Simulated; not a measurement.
System: NiO₂, space group P6_3/mmc (No. 194).

The given structure:
```yaml
crystal:
  lattice:
    - [2.77345, 0.00000, 0.00000]
    - [-1.38673, 2.40188, 0.00000]
    - [0.00000, 0.00000, 10.27003]
  atoms:
    - { symbol: Ni, position: [0.00000, 0.00000, 0.00000] }
    - { symbol: Ni, position: [0.00000, 0.00000, 0.50000] }
    - { symbol: O, position: [0.66667, 0.33333, 0.09159] }
    - { symbol: O, position: [0.66667, 0.33333, 0.40841] }
    - { symbol: O, position: [0.33333, 0.66667, 0.90841] }
    - { symbol: O, position: [0.33333, 0.66667, 0.59159] }
```

Method: deformation of a crystal at fixed volume, lengths along the axis scaled against those across it, fractional coordinates fixed, by plane-wave density functional theory with PAW datasets, free energies less that of the undisturbed cell, pressure positive in compression; scalar-relativistic. Level: r2SCAN, no spin polarisation.

- wave cutoff: 500 eV
- k mesh: 12×12×4
- occupations: Gaussian
- smearing width: 0.05 eV
- k shift: (0, 0, 0) (mesh steps)
- start: relaxed
- path: axial
- axis direction: (0, 0, 1) (Cartesian unit vector)

Predict the energy change and pressure against relative axial ratio. The relative axial ratio takes the values 0.80, 0.85, 0.92, 0.96, 1.00, 1.05, 1.10, 1.20, 1.30.

The energy change is 164 meV/atom at relative axial ratio 0.80 and 279 meV/atom at 1.30; the lowest computed point is at relative axial ratio 1.00 (0 meV/atom), in a single well. The pressure rises from −12.0 GPa at relative axial ratio 0.80 to 13.9 GPa at 1.30, and changes sign near 1.00.

```csv
axial ratio relative to the start,energy change (meV/atom),pressure (GPa)
0.80,164,-12.0
0.85,90,-8.9
0.92,24,-4.6
0.96,6,-2.3
1.00,0,0.0
1.05,9,2.8
1.10,35,5.3
1.20,132,9.9
1.30,279,13.9
```

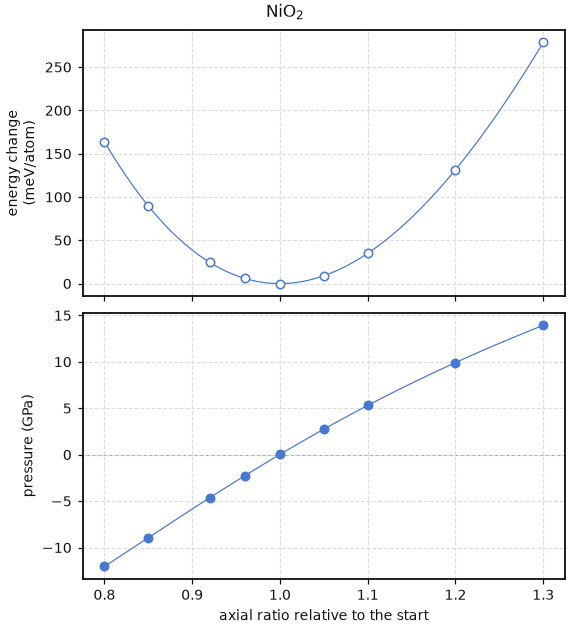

Caveats: run without spin, though Ni often carries a moment; the atomic fractions, and in a volume scan the shape, are frozen while scaling, which makes layered, chain and framework solids too stiff.

Timing: 9 of the runs behind this (r2SCAN single point; inputs of 6 atoms) took 33 to 51 s of wall time each (median 39 s), on one thread of Intel Xeon at 2.5 GHz (Skylake/Cascade Lake). Launch command: `dft run input.yaml --threads 1 --pin off --max-ram 2560MiB --backend cpu --events-out ev --progress --plain --runs-dir out`. The hosts were shared with other jobs. The program was a development build.
